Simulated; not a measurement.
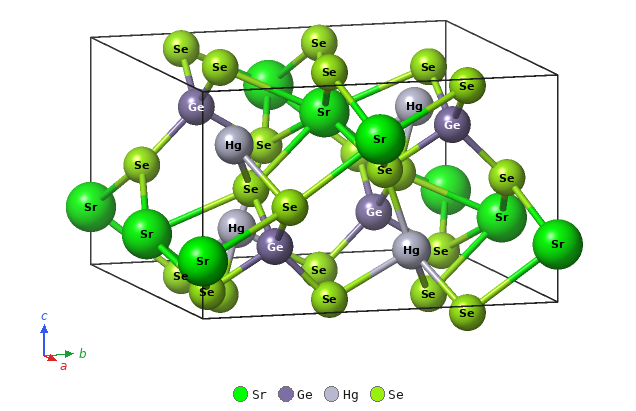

Structure drawing (ball-and-stick), viewed slightly off an axis. One conventional unit cell is framed, with atoms on its boundary repeated.

Cell dimensions are a = 10.838 Å, b = 10.746 Å, c = 6.638 Å, α = 90.00°, β = 90.00°, γ = 90.00°.

The composition is SrHgGeSe$_{4}$.

Identify the Bravais lattice.

Answer. Base-centred orthorhombic.

What are the neighbours of Se?

Answer. Each Se has two Sr, one Hg and one Ge (about 3.2 to 3.3 Å to Sr, 2.5 to 2.8 Å to Hg, 2.3 to 2.4 Å to Ge).

What is Ge bonded to?

Answer. Each Ge has four Se in a distorted tetrahedral arrangement at about 2.3 to 2.4 Å.

The starting point was a measured structure from the Crystallography Open Database. Earlier steps of the study may have refined or changed the cell and positions. An electronic-structure calculation with the program was run on it.

The run behind this (14 atoms in its input) needed 4.5 min of wall time on one thread of Intel Xeon at 2.5 GHz (Skylake/Cascade Lake), with a peak memory of 1.1 GiB. The host was shared with other jobs. The program was a development build.
